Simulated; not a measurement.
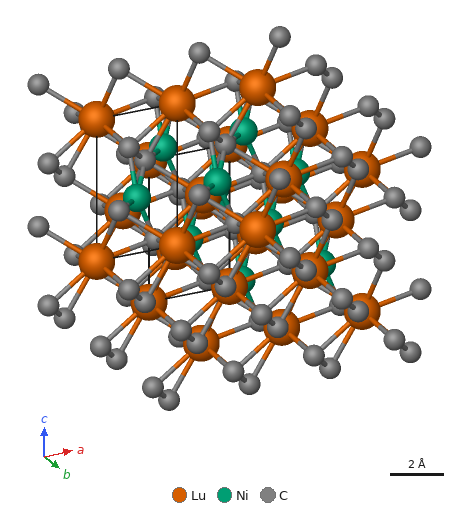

This is the input geometry for a relaxation of solid LuNiC$_{2}$ (set up in Amm2). A ball-and-stick model of the conventional cell (2 times the calculation's cell), repeated 2 × 2 × 1 with one cell outlined, seen from a free direction. Lengths and directions refer to the drawn axes.

The run lets cell and atoms move.

Level of theory: Kohn-Sham DFT of a periodic cell, PBE with D3(BJ), built-in PAW.

Input
```yaml
crystal:
  lattice:
    - [3.44770319, 0.0, 0.0]
    - [0.0, 2.22836484, 2.95699915]
    - [0.0, -2.22836484, 2.95699915]
  atoms:
    - { symbol: Lu, position: [0.0, 0.99823287, 0.99823287] }
    - { symbol: Ni, position: [0.5, 0.38890523, 0.38890523], spin: 1.0 }
    - { symbol: C, position: [0.5, 0.54479085, 0.85307206] }
    - { symbol: C, position: [0.5, 0.85307206, 0.54479085] }
hamiltonian:
  xc: pbe
  pseudopotentials: { kind: paw }
  dispersion: d3bj
magnetization:
  spin_polarized: true
kpoints:
  mp_grid: { grid: [8, 8, 8] }
scf:
  occupations: { method: fermi_dirac, width: 0.05 }
output:
  forces: true
  stress: true
  write_density: true
  write_potential: true
  elf: true
  volumetric_format: npy
relax:
  f_tol: 0.01
  max_steps: 40
  cell: { stress_tol: 0.05 }
```

Run as
```bash
dft run input.yaml --threads 2 --pin off --max-ram 5632MiB --backend cpu --events-out ev --progress --plain --runs-dir out
```

What does the optimiser find from here?

Answer. The energy falls by 0.5 meV per atom in 4 accepted moves (7 points after the start). The largest force component goes from 0.078 to 0.0002 eV/Å. Pressure: −0.25 GPa at the start and 0.00 GPa at the end. The line search rejected the trial step at point 3 of the run, counted from 0. At 2 points the geometry stayed and the basis and grid were re-selected for the new cell (energy shift of 0.1 meV per atom at most each time). The largest move relative to the cell is that of the Lu atom, 0.005 Å along +c. Largest moves by element: Lu 0.005 Å, Ni 0.004 Å, C 0.001 Å. The volume changes by −0.4 %, with a 3.448 → 3.423 Å (−0.7 %), b 4.457 → 4.466 Å (+0.2 %), c 5.914 → 5.918 Å (+0.1 %). Among the contacts that change: Lu–Lu 3.448 → 3.423 Å, Lu–Ni 2.883 → 2.870 Å, C–Lu 2.599 → 2.591 Å, C–Ni 1.958 → 1.962 Å. The space group stays Amm2 (No. 38). The program noted that the starting moments weren't kept. The run took 2.4 min on 2 threads of Intel(R) Xeon(R) Platinum 8375C CPU @ 2.90GHz (Ice Lake), with other jobs on the host, peak memory 0.65 GiB.

History of the run:

```json
{"step": "0", "E − E(0), meV/atom": "0.00", "largest force component, eV/Å": "0.0779", "pressure, GPa": "-0.25", "volume, Å³/atom": "11.359", "note": ""}
{"step": "1", "E − E(0), meV/atom": "-0.37", "largest force component, eV/Å": "0.0282", "pressure, GPa": "0.96", "volume, Å³/atom": "11.234", "note": ""}
{"step": "2", "E − E(0), meV/atom": "-0.56", "largest force component, eV/Å": "0.0282", "pressure, GPa": "0.20", "volume, Å³/atom": "11.300", "note": ""}
{"step": "3", "E − E(0), meV/atom": "-0.52", "largest force component, eV/Å": "0.0719", "pressure, GPa": "0.05", "volume, Å³/atom": "11.306", "note": "rejected"}
{"step": "4", "E − E(0), meV/atom": "-0.56", "largest force component, eV/Å": "0.0055", "pressure, GPa": "0.02", "volume, Å³/atom": "11.308", "note": ""}
{"step": "5", "E − E(0), meV/atom": "-0.48", "largest force component, eV/Å": "0.0053", "pressure, GPa": "0.01", "volume, Å³/atom": "11.308", "note": "same geometry, new basis"}
{"step": "6", "E − E(0), meV/atom": "-0.48", "largest force component, eV/Å": "0.0002", "pressure, GPa": "0.00", "volume, Å³/atom": "11.308", "note": ""}
{"step": "7", "E − E(0), meV/atom": "-0.48", "largest force component, eV/Å": "0.0002", "pressure, GPa": "0.00", "volume, Å³/atom": "11.308", "note": "same geometry, new basis"}
```

Limits of the set-up: only the magnetic order of this start and cell was tried (total moment 0.0 μB per cell).
